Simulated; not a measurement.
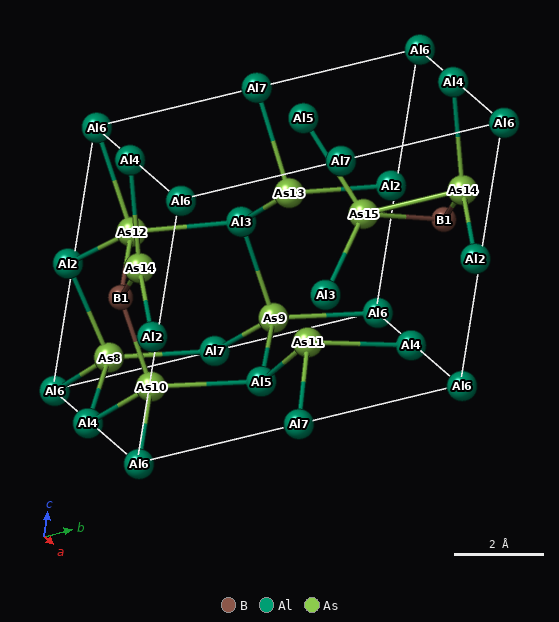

*The structure as given in the input (ball-and-stick view of the cell of the calculation, seen slightly off an axis; atoms are numbered from 1 in the order of the input).*

## Nudged elastic band, with input and output: Al₆BAs₈ (part 1 of 3)

Al₆BAs₈ (defect cell, 15 atoms in the cell), computed with DFT PBEsol, scalar-relativistic, plane waves, PAW, no spin polarisation.

The structure derives from a Materials Project entry. It belongs to a series of runs on one base structure; here: climbing-image band for the jump of B by 4.01 A. Figures and captions count atoms from 1; the log counts them from 0 in places.

## Input
```yaml
crystal:
  lattice:
    - [0.0, 5.675801601, -5.675801601]
    - [5.675801601, 5.675801601, 0.0]
    - [5.675801601, 0.0, -5.675801601]
  atoms:
    - { symbol: B, position: [0.4756859443, 0.0243140557, 0.4756859443] }
    - { symbol: Al, position: [0.0148670101, -0.0204763563, 0.4898348714] }
    - { symbol: Al, position: [0.0148670101, 0.5157744747, 0.4898348714] }
    - { symbol: Al, position: [0.4898348714, -0.0204763563, 0.0148670101] }
    - { symbol: Al, position: [0.4898348714, 0.5157744747, 0.0148670101] }
    - { symbol: Al, position: [-0.010126005, 0.010126005, -0.010126005] }
    - { symbol: Al, position: [-0.0018456663, 0.5018456663, -0.0018456663] }
    - { symbol: As, position: [0.1172125446, 0.1282285273, 0.1172125446] }
    - { symbol: As, position: [0.1172125446, 0.6373463836, 0.1172125446] }
    - { symbol: As, position: [0.6011615462, 0.1289604498, 0.1409175542] }
    - { symbol: As, position: [0.6151794846, 0.6067269586, 0.1713665982] }
    - { symbol: As, position: [0.1409175542, 0.1289604498, 0.6011615462] }
    - { symbol: As, position: [0.1713665982, 0.6067269586, 0.6151794846] }
    - { symbol: As, position: [0.6319158458, 0.0213288833, 0.6319158458] }
    - { symbol: As, position: [0.6319158458, 0.7148394251, 0.6319158458] }
basis:
  ecutwfc: 420
  xc_grid: 2
kpoints:
  mp_grid: { grid: [2, 2, 2], shift: [0.0, 0.0, 0.0] }
hamiltonian:
  xc: pbesol
scf:
  occupations: { method: gaussian, width: 0.02 }
output:
  forces: true
neb:
  images: 5
  f_tol: 0.05
  max_iterations: 70
  order_check: false
  final_atoms:
    - { symbol: B, position: [0.4757836252, -0.4757836252, 0.4757836252] }
    - { symbol: Al, position: [0.0149228344, 0.0157686245, 0.4898246035] }
    - { symbol: Al, position: [0.0149228344, 0.4794839376, 0.4898246035] }
    - { symbol: Al, position: [0.4898246035, 0.0157686245, 0.0149228344] }
    - { symbol: Al, position: [0.4898246035, 0.4794839376, 0.0149228344] }
    - { symbol: Al, position: [-0.0020276264, 0.0020276264, -0.0020276264] }
    - { symbol: Al, position: [-0.0101653391, 0.5101653391, -0.0101653391] }
    - { symbol: As, position: [0.1172078927, 0.1373606994, 0.1172078927] }
    - { symbol: As, position: [0.1172078927, 0.6282235151, 0.1172078927] }
    - { symbol: As, position: [0.6151137324, 0.1067230022, 0.1714402632] }
    - { symbol: As, position: [0.6012699412, 0.6289854378, 0.1407591833] }
    - { symbol: As, position: [0.1714402632, 0.1067230022, 0.6151137324] }
    - { symbol: As, position: [0.1407591833, 0.6289854378, 0.6012699412] }
    - { symbol: As, position: [0.6319577795, 0.2147788236, 0.6319577795] }
    - { symbol: As, position: [0.6319577795, 0.5213056173, 0.6319577795] }
```

Launch command:
```bash
dft run input.yaml --threads 4 --pin off --max-ram 10240MiB --backend cpu --events-out ev --progress --plain --runs-dir out
```

## Log
```
Warning: neb: disabling space-group detection — the band's intermediate images generally break the endpoint symmetry, so no spatial operation reduces the k-mesh or symmetrises the density, except that a semilocal band can use its path's symmetry ahead of convergence; time reversal is kept, so that k and −k are solved as one point where they differ and the mesh holds both, and exact exchange and, on two spinor components, a DFT+U term hold to it where the run has them: on two components no moment then forms, and a state that bears one, which a typed moment (crystal.atoms[].spin; refused beside efield: under a hybrid functional) reaches, can lie lower, under hf by electronvolts; crystal.symmetry.detect: false (a key that needs symmetry detection or time reversal refuses this as the deck is read) with time_reversal: false beside it drops time reversal too
Engine: dft, x86_64-unknown-linux-gnu
Pseudopotentials: kind: paw
Pseudopotential: B, paw, valence charge 3, recommended cutoff 420 eV (normal), B.paw
Pseudopotential: Al, paw, valence charge 3, recommended cutoff 420 eV (normal), Al.paw
Pseudopotential: As, paw, valence charge 15, recommended cutoff 420 eV (normal), As.paw
Functional definition: PBEsol
  exchange = pbesol_x
  correlation = pbesol_c
parallel-image band execution: 4 concurrent image workers
NEB image 0
Crystal: 15 atoms, lattice volume = 365.689 Å³
Basis set: ecut = 420 eV, 7119 PW (Γ), exchange–correlation on 108×108×108 points (8 copies of the dense FFT grid, shifted against one another)
Bands: 86, of which v1, the nominal top of the filled ones, is band 71 counted from 1 (70 counted from 0)
Symmetry: 1 space group operations
k-points: 8
Non-local potential: B, projectors of the file, l = 0: 2, l = 1: 2, l = 2: 1
Non-local potential: Al, projectors of the file, l = 0: 2, l = 1: 2, l = 2: 1
Non-local potential: As, projectors of the file, l = 0: 2, l = 1: 2, l = 2: 3, l = 3: 1
PAW form: soft (Blöchl's): semilocal exchange-correlation on the pseudo side does not see the compensation charge
PAW frozen core: B, regenerated for the run's functional, and the local potential with it (the file was generated under x = pbe(κ = 0.804, μ = 0.2195149727645171), c = pbe(β = 0.06672455060314922))
PAW frozen core: Al, regenerated for the run's functional, and the local potential with it (the file was generated under x = pbe(κ = 0.804, μ = 0.2195149727645171), c = pbe(β = 0.06672455060314922))
PAW frozen core: As, regenerated for the run's functional, and the local potential with it (the file was generated under x = pbe(κ = 0.804, μ = 0.2195149727645171), c = pbe(β = 0.06672455060314922))
PAW one-centre angular grid: B, 110 points (default); XC on 64 Gauss nodes
PAW one-centre angular grid: Al, 110 points (default); XC on 64 Gauss nodes
PAW one-centre angular grid: As, 590 points (default); XC on 64 Gauss nodes
Initial density: superposition of atomic densities (neutral atoms: chi_scale 0, normalization atom), corrected by the library's trained network
Initial wavefunctions: pseudopotential atomic-orbital guess
Functional: x = pbesol(κ = 0.804, μ = 0.12345679012345678), c = pbesol(β = 0.046)
SCF iter   1: F=—  HF=-41805.646520 eV  |F-HF|=—  |Δ(HF+E_count)|=         —  Δρ=5.18e-3  dr2=2.91e-1  ethr=1.77e-3  ⟨swp⟩=6.8  Hψ=2731  notcnv=0  defer=8
preconditioner: auto → Resta (q_TF=auto, 2.328 Å⁻¹)  ε∞=4.5  [insulator: Δε(μ)=0.644 eV  Ē_g=8.082 eV  σ=0.020 eV  W_gap=1.00  n_scr=64 (ndim 8)  ℏωp=15.2 eV  f_vac=0.040  D(μ)=0.00/eV (n_scr^D=0)  ε∞_Penn≈4.5]
SCF iter   2: F=—  HF=-41805.576464 eV  |F-HF|=—  |Δ(HF+E_count)|=   7.01e-2  Δρ=2.51e-3  dr2=5.76e-2  ethr=2.06e-4  ⟨swp⟩=3.0  Hψ=934  notcnv=0  defer=65
SCF iter   3: F=—  HF=-41805.560500 eV  |F-HF|=—  |Δ(HF+E_count)|=   1.60e-2  Δρ=7.06e-4  dr2=3.49e-3  ethr=4.08e-5  ⟨swp⟩=3.0  Hψ=1141  notcnv=0  defer=65
SCF iter   4: F=—  HF=-41805.559395 eV  |F-HF|=—  |Δ(HF+E_count)|=   1.11e-3  Δρ=3.33e-4  dr2=6.24e-4  ethr=2.47e-6  ⟨swp⟩=2.0  Hψ=1237  notcnv=0  defer=65
SCF iter   5: F=—  HF=-41805.559356 eV  |F-HF|=—  |Δ(HF+E_count)|=   3.89e-5  Δρ=9.41e-5  dr2=5.83e-5  ethr=4.43e-7  ⟨swp⟩=2.0  Hψ=1187  notcnv=0  defer=65
SCF iter   6: F=—  HF=-41805.559369 eV  |F-HF|=—  |Δ(HF+E_count)|=   1.31e-5  Δρ=3.74e-5  dr2=9.17e-6  ethr=4.14e-8  ⟨swp⟩=2.0  Hψ=1226  notcnv=0  defer=65
SCF iter   7: F=—  HF=-41805.559377 eV  |F-HF|=—  |Δ(HF+E_count)|=   7.14e-6  Δρ=1.19e-5  dr2=1.01e-6  ethr=6.51e-9  ⟨swp⟩=2.0  Hψ=1187  notcnv=0  defer=65
SCF iter   8: F=—  HF=-41805.559378 eV  |F-HF|=—  |Δ(HF+E_count)|=   1.48e-6  Δρ=5.62e-6  dr2=2.68e-7  ethr=7.19e-10  ⟨swp⟩=2.0  Hψ=1187  notcnv=0  defer=65
SCF iter   9: F=-41805.559378 eV  HF=-41805.559378 eV  |F-HF|=3.46e-8  |Δ(HF+E_count)|=   2.11e-7  Δρ=2.26e-6  dr2=5.55e-8  ethr=7.09e-11  ⟨swp⟩=4.0  Hψ=2158  notcnv=0
SCF 1 converged in 9 iterations: F = -41805.559378 eV  dr2 = 5.55e-8
  greatest PAW one-centre occupation: 0.999 electrons in one spin orbital (limit 2), on the As atom at site 13 (counted from 0), in its partial waves of l = 2
NSCF: frozen V_eff on 8 k-points
NEB image 6
SCF iter   1: F=—  HF=-41805.646711 eV  |F-HF|=—  |Δ(HF+E_count)|=         —  Δρ=5.19e-3  dr2=2.92e-1  ethr=1.77e-3  ⟨swp⟩=6.8  Hψ=2730  notcnv=0  defer=8
preconditioner: auto → Resta (q_TF=auto, 2.328 Å⁻¹)  ε∞=4.5  [insulator: Δε(μ)=0.643 eV  Ē_g=8.082 eV  σ=0.020 eV  W_gap=1.00  n_scr=64 (ndim 8)  ℏωp=15.2 eV  f_vac=0.040  D(μ)=0.00/eV (n_scr^D=0)  ε∞_Penn≈4.5]
SCF iter   2: F=—  HF=-41805.576462 eV  |F-HF|=—  |Δ(HF+E_count)|=   7.02e-2  Δρ=2.51e-3  dr2=5.77e-2  ethr=2.07e-4  ⟨swp⟩=3.0  Hψ=934  notcnv=0  defer=65
SCF iter   3: F=—  HF=-41805.560469 eV  |F-HF|=—  |Δ(HF+E_count)|=   1.60e-2  Δρ=7.07e-4  dr2=3.49e-3  ethr=4.09e-5  ⟨swp⟩=3.0  Hψ=1141  notcnv=0  defer=65
SCF iter   4: F=—  HF=-41805.559366 eV  |F-HF|=—  |Δ(HF+E_count)|=   1.10e-3  Δρ=3.34e-4  dr2=6.26e-4  ethr=2.48e-6  ⟨swp⟩=2.0  Hψ=1237  notcnv=0  defer=65
SCF iter   5: F=—  HF=-41805.559325 eV  |F-HF|=—  |Δ(HF+E_count)|=   4.13e-5  Δρ=9.42e-5  dr2=5.85e-5  ethr=4.44e-7  ⟨swp⟩=2.0  Hψ=1187  notcnv=0  defer=65
SCF iter   6: F=—  HF=-41805.559339 eV  |F-HF|=—  |Δ(HF+E_count)|=   1.44e-5  Δρ=3.75e-5  dr2=9.23e-6  ethr=4.15e-8  ⟨swp⟩=2.0  Hψ=1226  notcnv=0  defer=65
SCF iter   7: F=—  HF=-41805.559347 eV  |F-HF|=—  |Δ(HF+E_count)|=   7.20e-6  Δρ=1.19e-5  dr2=1.02e-6  ethr=6.54e-9  ⟨swp⟩=2.0  Hψ=1187  notcnv=0  defer=65
SCF iter   8: F=—  HF=-41805.559348 eV  |F-HF|=—  |Δ(HF+E_count)|=   1.49e-6  Δρ=5.65e-6  dr2=2.70e-7  ethr=7.23e-10  ⟨swp⟩=2.0  Hψ=1187  notcnv=0  defer=65
SCF iter   9: F=-41805.559348 eV  HF=-41805.559348 eV  |F-HF|=3.50e-8  |Δ(HF+E_count)|=   2.10e-7  Δρ=2.27e-6  dr2=5.56e-8  ethr=7.09e-11  ⟨swp⟩=4.0  Hψ=2158  notcnv=0
SCF 2 converged in 9 iterations: F = -41805.559348 eV  dr2 = 5.56e-8
[... from here on the iterations of each SCF are left out, up to the last one ...]
NSCF: frozen V_eff on 8 k-points
NEB end point (image 0): max|allowed force component| = 4.114e-3 eV/Å (the criterion of neb.relax_end_points is 1.000e-2)
NEB end point (image 6): max|allowed force component| = 1.167e-2 eV/Å (the criterion of neb.relax_end_points is 1.000e-2)
NEB image 1
preconditioner: auto → Resta (q_TF=auto, 2.328 Å⁻¹)  ε∞=4.7  [insulator: Δε(μ)=0.137 eV  Ē_g=7.929 eV  σ=0.020 eV  W_gap=1.00  n_scr=64 (ndim 8)  ℏωp=15.2 eV  f_vac=0.028  D(μ)=0.00/eV (n_scr^D=0)  ε∞_Penn≈4.7]
preconditioner: auto → LDOS  [metal: Δε(μ)=0.001 eV  Ē_g=7.926 eV  σ=0.020 eV  W_gap=0.03  n_scr=64 (ndim 8)  ℏωp=15.2 eV  f_vac=0.028  D(μ)=14.10/eV (n_scr^D=112)  β→1.0]
SCF 3 converged in 11 iterations: F = -41804.120884 eV  dr2 = 3.64e-8
NEB image 2
preconditioner: auto → LDOS  [insulator: Δε(μ)=0.084 eV  Ē_g=7.812 eV  σ=0.020 eV  W_gap=0.50  n_scr=64 (ndim 8)  ℏωp=15.2 eV  f_vac=0.014  D(μ)=14.48/eV (n_scr^D=112)  ε∞_Penn≈4.8  β→1.0]
SCF 4 converged in 12 iterations: F = -41802.032430 eV  dr2 = 1.85e-8
NEB image 3
preconditioner: auto → Resta (q_TF=auto, 2.328 Å⁻¹)  ε∞=4.8  [insulator: Δε(μ)=0.036 eV  Ē_g=7.751 eV  σ=0.020 eV  W_gap=0.79  n_scr=64 (ndim 8)  ℏωp=15.2 eV  f_vac=0.007  D(μ)=8.81/eV (n_scr^D=58)  ε∞_Penn≈4.8]
preconditioner: auto → Kerker (q_TF=auto, 2.328 Å⁻¹)  [metal: Δε(μ)=0.016 eV  Ē_g=7.749 eV  σ=0.020 eV  W_gap=0.38  n_scr=64 (ndim 8)  ℏωp=15.2 eV  f_vac=0.007  D(μ)=20.27/eV (n_scr^D=180)]
SCF 5 converged in 10 iterations: F = -41800.775919 eV  dr2 = 5.90e-8
NEB image 4
preconditioner: auto → LDOS  [insulator: Δε(μ)=0.084 eV  Ē_g=7.811 eV  σ=0.020 eV  W_gap=0.50  n_scr=64 (ndim 8)  ℏωp=15.2 eV  f_vac=0.014  D(μ)=14.46/eV (n_scr^D=112)  ε∞_Penn≈4.8  β→1.0]
SCF 6 converged in 12 iterations: F = -41802.030702 eV  dr2 = 1.91e-8
NEB image 5
preconditioner: auto → Resta (q_TF=auto, 2.328 Å⁻¹)  ε∞=4.7  [insulator: Δε(μ)=0.136 eV  Ē_g=7.929 eV  σ=0.020 eV  W_gap=1.00  n_scr=64 (ndim 8)  ℏωp=15.2 eV  f_vac=0.028  D(μ)=0.00/eV (n_scr^D=0)  ε∞_Penn≈4.7]
preconditioner: auto → LDOS  [metal: Δε(μ)=0.000 eV  Ē_g=7.925 eV  σ=0.020 eV  W_gap=0.01  n_scr=64 (ndim 8)  ℏωp=15.2 eV  f_vac=0.028  D(μ)=14.11/eV (n_scr^D=112)  β→1.0]
SCF 7 converged in 11 iterations: F = -41804.119554 eV  dr2 = 2.93e-8
NEB iter   1: max|band force component| = 4.153e0 eV/Å  barrier→ = 4.7835 eV  barrier← = 4.7834 eV  Δτ_max = 0.1910 Å  (74 SCF iters)
NEB image 1
Initial density: handed on by an earlier stage of this run
Initial wavefunctions: those handed on with the density
preconditioner: auto → Resta (q_TF=auto, 2.328 Å⁻¹)  ε∞=4.6  [insulator: Δε(μ)=0.090 eV  Ē_g=7.953 eV  σ=0.020 eV  W_gap=1.00  n_scr=64 (ndim 8)  ℏωp=15.2 eV  f_vac=0.027  D(μ)=0.09/eV (n_scr^D=0)  ε∞_Penn≈4.6]
preconditioner: auto → LDOS  [insulator: Δε(μ)=0.054 eV  Ē_g=7.955 eV  σ=0.020 eV  W_gap=0.94  n_scr=64 (ndim 8)  ℏωp=15.2 eV  f_vac=0.027  D(μ)=2.32/eV (n_scr^D=8)  ε∞_Penn≈4.6  β→1.0]
SCF 8 converged in 9 iterations: F = -41804.499125 eV  dr2 = 1.39e-8
NEB image 2
preconditioner: auto → Resta (q_TF=auto, 2.328 Å⁻¹)  ε∞=4.7  [insulator: Δε(μ)=0.072 eV  Ē_g=7.834 eV  σ=0.020 eV  W_gap=0.53  n_scr=64 (ndim 8)  ℏωp=15.2 eV  f_vac=0.010  D(μ)=15.95/eV (n_scr^D=136)  ε∞_Penn≈4.7]
SCF 9 converged in 8 iterations: F = -41802.787380 eV  dr2 = 2.12e-8
NEB image 3
preconditioner: auto → Resta (q_TF=auto, 2.328 Å⁻¹)  ε∞=4.8  [insulator: Δε(μ)=0.042 eV  Ē_g=7.735 eV  σ=0.020 eV  W_gap=0.51  n_scr=64 (ndim 8)  ℏωp=15.2 eV  f_vac=0.006  D(μ)=15.36/eV (n_scr^D=136)  ε∞_Penn≈4.8]
SCF 10 converged in 9 iterations: F = -41801.229725 eV  dr2 = 7.95e-9
NEB image 4
preconditioner: auto → Resta (q_TF=auto, 2.328 Å⁻¹)  ε∞=4.7  [insulator: Δε(μ)=0.072 eV  Ē_g=7.834 eV  σ=0.020 eV  W_gap=0.53  n_scr=64 (ndim 8)  ℏωp=15.2 eV  f_vac=0.010  D(μ)=15.97/eV (n_scr^D=136)  ε∞_Penn≈4.7]
SCF 11 converged in 8 iterations: F = -41802.786721 eV  dr2 = 2.14e-8
NEB image 5
preconditioner: auto → LDOS  [insulator: Δε(μ)=0.053 eV  Ē_g=7.955 eV  σ=0.020 eV  W_gap=0.94  n_scr=64 (ndim 8)  ℏωp=15.2 eV  f_vac=0.027  D(μ)=2.37/eV (n_scr^D=8)  ε∞_Penn≈4.6  β→1.0]
SCF 12 converged in 9 iterations: F = -41804.499368 eV  dr2 = 1.50e-8
```

Time and hardware: the PBEsol path search behind this (15 atoms in its input) took 12 min of wall time on 4 threads of Intel Xeon at 2.5 GHz (Skylake/Cascade Lake), with a peak memory of 2 GiB. The host was shared, so the time is rough. The program was a development build.
